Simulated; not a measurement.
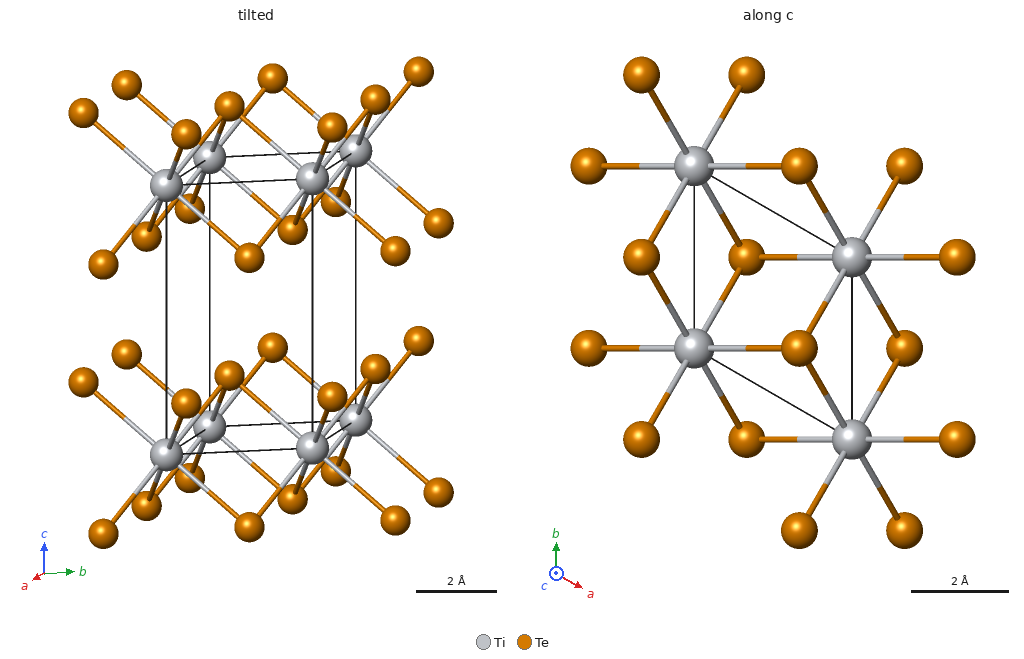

Ball-and-stick representation of a periodic structure, projected slightly off an axis and along the c axis. The outline marks the conventional unit cell. Some atoms of the next cells are drawn as well. Cell: a = 3.77 Å, b = 3.77 Å, c = 6.90 Å, α = 90.00°, β = 90.00°, γ = 120.00°.

Starting structure: a structure as deposited in the Crystallography Open Database. Earlier steps of the study may have refined or changed the cell and positions. It was the input of a calculation with the program.

**Describe the crystal.**

The solid is TiTe$_{2}$. The space group is P-3m1 (No. 164); the lattice is primitive hexagonal. Prototype: cadmium iodide (CdI₂, 1T) type. There are 3 atoms in the cell: 1 Ti, 2 Te. About every Ti there are six Te in a distorted octahedral arrangement at about 2.8 Å. Te is surrounded by three Ti in a trigonal pyramidal arrangement at about 2.8 Å. The contacts within bonding distance build TiTe2 layers parallel to (001).

Computational set-up: unnamed code, DFT PBE, scalar-relativistic, plane waves, PAW, E_cut = 420 eV, the zone sampled with 12×12×8 points, Gaussian smearing of 0.1 eV, no spin polarisation.

**Is the electronic structure metallic or gapped?**

No gap: in this calculation bands cross the Fermi level.

**How charged are the atoms, by the Bader scheme?**

Ti +1.37 e; Te -0.68 e.

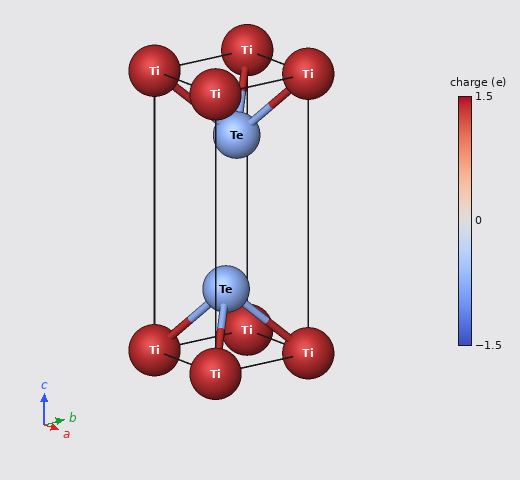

The atoms coloured by those charges. The run's cell of 3 atoms is drawn.

**Is the structure relaxed at this level of theory?**

Yes. All forces vanish to within 0.01 eV/Å. The pressure is 0.0 GPa, close to zero.

Cost: the PBE single point behind this (3 atoms in its input) took 80 s of wall time on one thread of Arm Neoverse V1, with a peak memory of 0.76 GiB. The command was `dft run input.yaml --threads 1 --pin off --max-ram 2560MiB --backend cpu --events-out ev --progress --plain --runs-dir out`. The host was shared, and the program was a development build.
